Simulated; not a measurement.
A series of calculations on HfRu

**1. Relaxation**

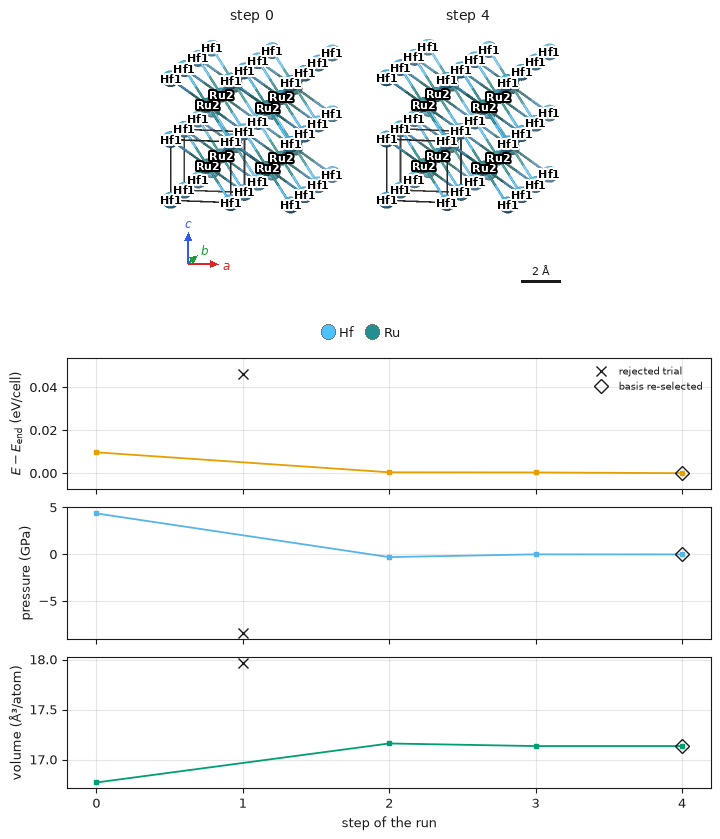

First and last geometry of a relaxation of crystalline HfRu (set up in Pm-3m), with the history of the run. Style: ball-and-stick. Shown: the cell of the calculation, repeated 2 × 3 × 2 with one cell outlined, slightly off an axis.

All numbers below come from DFT PBE, scalar-relativistic, plane waves, PAW.

Input
```yaml
crystal:
  lattice:
    - [3.225, 0.0, 0.0]
    - [0.0, 3.225, 0.0]
    - [0.0, 0.0, 3.225]
  atoms:
    - { symbol: Hf, position: [0.0, 0.0, 0.0] }
    - { symbol: Ru, position: [0.5, 0.5, 0.5] }
basis:
  ecutwfc: 420
kpoints:
  mp_grid: { grid: [14, 14, 14] }
hamiltonian:
  xc: pbe
scf:
  occupations: { method: gaussian, width: 0.1 }
output:
  forces: true
  stress: true
  eigenvalues: true
relax:
  adjacent_minimum: "off"
  f_tol: 0.005
  max_steps: 80
  cell: { stress_tol: 0.05 }
```

Run as
```bash
dft run input.yaml --threads 1 --pin off --max-ram 1331MiB --backend cpu --events-out ev --progress --plain --runs-dir out
```

### What do the curves and the structures tell?

It converged. The atoms keep their places relative to the cell (all moves are under 0.005 Å). The drawn cell changes as follows: a = b = c 3.225 → 3.248 Å (+0.7 %); the volume changes by +2.2 %. Near-neighbour distances that change, for instance: Hf1–Hf1 3.225 → 3.248 Å, Hf1–Ru2 2.793 → 2.813 Å. The space group stays Pm-3m (No. 221). Over 2 accepted moves (4 points after the start) the energy falls by 9.7 meV per cell of the calculation. All forces vanish by symmetry, so only the cell relaxes. The pressure goes from 4.36 to −0.02 GPa. The line search rejected the trial step at point 1 of the run, counted from 0. The SCF was repeated once at an unchanged geometry on a basis and grid sized afresh for the cell, which shifted the energy by 0.3 meV per cell of the calculation at most.

**2. A change**

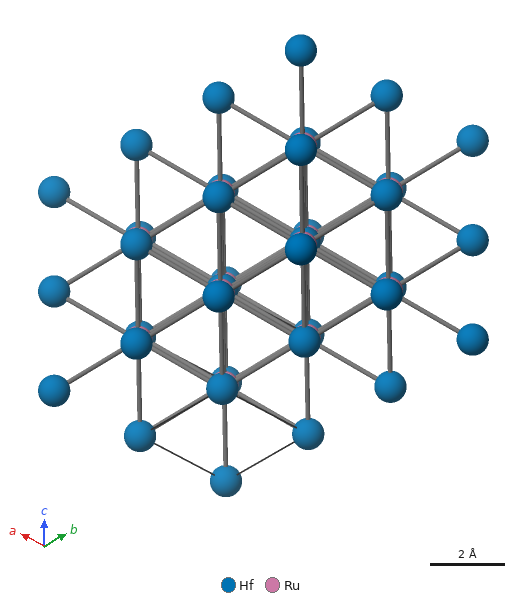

The starting point is a crystal of HfRu (set up in Pm-3m). The picture is a ball-and-stick view of the cell of the calculation, repeated 2 × 3 × 2 with one cell outlined, seen from a free direction.

Computed with DFT PBE, scalar-relativistic, plane waves, PAW. Set-up: plane-wave cutoff 420 eV; k-point mesh 14 × 14 × 14; occupations gaussian; smearing width 0.1 eV; no spin polarisation.

Change: Shear of c along a, +4.0 %, is applied. Symmetry leaves the atoms no freedom, so this is a single point.

Predict the response.

Answer. The energy rises by 6.9 meV per atom. Pressure: 0.0 GPa before, 0.1 GPa after. The principal stresses (compression positive) are 3.3 GPa along [1 0 −1], 0.3 GPa along b, −3.1 GPa along [1 0 1]. All forces vanish by symmetry. Among the bonded contacts that change: Hf–Ru 2.813 → 2.776 to 2.851 Å. The space group (tolerance 0.01 Å) goes from Pm-3m (No. 221) to Cmmm (No. 65).

The changed structure in the same view:

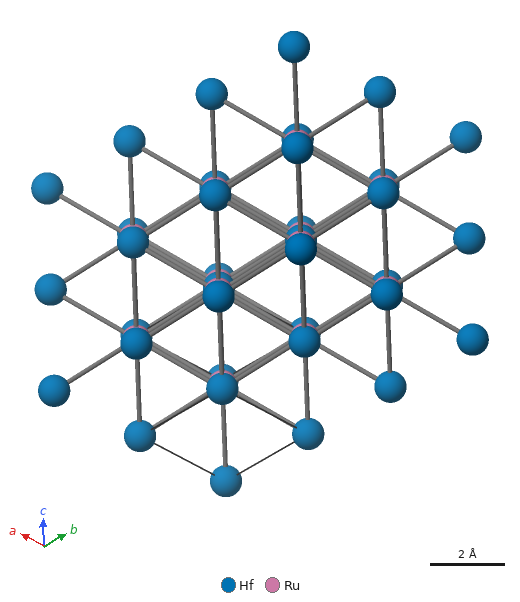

**3. Series**

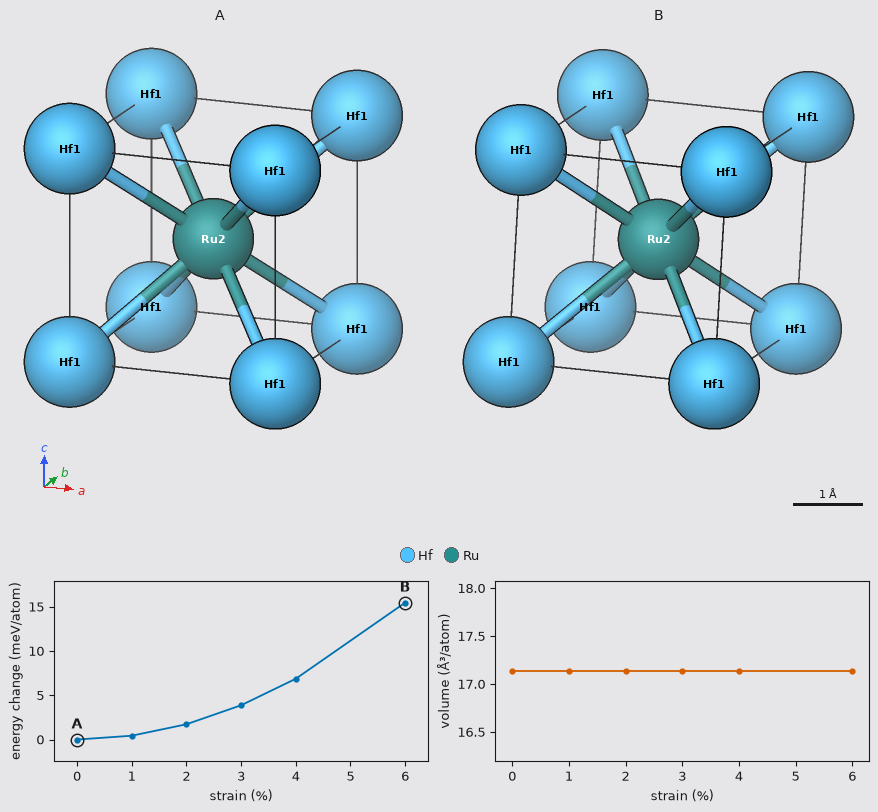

Members of a series of calculations on a crystal of HfRu (set up in Pm-3m), marked on the first curve. Style: ball-and-stick. Shown: the cell of the calculation, from a free direction.

Method: DFT PBE, scalar-relativistic, plane waves, PAW. (plane-wave cutoff 420 eV; k-point mesh 14 × 14 × 14; occupations gaussian; smearing width 0.1 eV; no spin polarisation)

Which kind of strain is it, and how does the structure respond?

Shear of c along a, cell held, atoms relaxed. A (strain 0.0 %): energy change 0.0 meV/atom, volume 17.14 Å³ per atom. B (strain 6.0 %): energy change 15.5 meV/atom, volume 17.14 Å³ per atom. The rest compares A with B. The drawn cell changes at constant volume: a = b unchanged at 3.248 Å, c 3.248 → 3.254 Å (+0.2 %), β 90.0° → 86.6°. Some distances before and after: Hf–Ru 2.813 → 2.758 to 2.870 Å.

Wall-clock times with 2 atoms in the input, where recorded: PBE single point (6 runs), 3.4 to 32 s each on one thread (processor not recorded); PBE cell relaxation, 33 s on one thread of Arm Neoverse V1. This isn't a like-for-like benchmark. Some hosts were shared with other jobs. The program was a development build.
